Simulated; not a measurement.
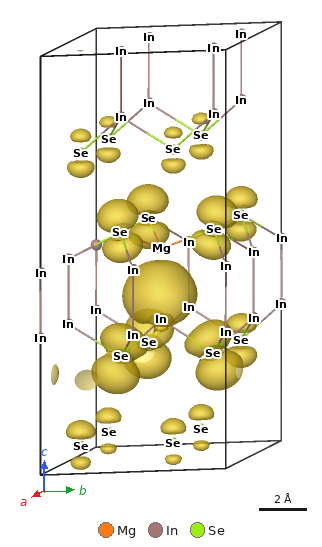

Figure 1: Mg on an indium site in InSe (32-site supercell, relaxed). Density of the Kohn–Sham states between −0.25 and +0.25 eV from the Fermi level, scaled to one electron: yellow surface at 0.004 1/Å³, in the supercell (defect at the centre) seen slightly off an axis.

Host space group P-6m2; k mesh 3×3×1, Gaussian smearing of 0.05 eV; spin-polarised. The host cell comes from a database of computed structures, not from a measurement. Periodic copies of the defect are only 8.1 Å apart, so its states may overlap. The defect started at one place with small seeded moments; other sites and spin states weren't tried.

These are results of DFT PBE, scalar-relativistic, plane waves, PAW, not measurements.

Core electrons are frozen (PAW), so the fields are smoothed inside the atomic spheres.

### Describe this state.

The summed density of these states is localised: about 60 % of it stands above the even share that like atoms far from the site hold, and about 20 % lies on the four atoms within 2.6 Å of the site, out of 32. The largest shares are on one In atom 3.1 Å from the site (20 %), three Se atoms 5.0 Å from the site (30 % together) and three Se atoms 2.5 Å from the site (20 % together). Shares are sums over atomic cells sized by the Bader volumes. Projected on a minimal set of atomic orbitals, a measure other than the cells, its character is Se 4p (65 %), In 5p (20 %) and In 5s (10 %). The window holds 1.8 one-electron states a cell. The perfect supercell's gap on this k mesh is 0.7 eV (semilocal functionals narrow gaps, and a coarse mesh can miss the band edges).

Cost: 4 timed runs behind this (inputs of 32 atoms) took 28 s to 8.5 min of wall time each, on 4 threads of Arm Neoverse V1. Launch command: `dft run input.yaml --threads 4 --pin off --max-ram 10240MiB --backend cpu --events-out ev --progress --plain --runs-dir out`. The machines were shared with other jobs. The program was a development build.
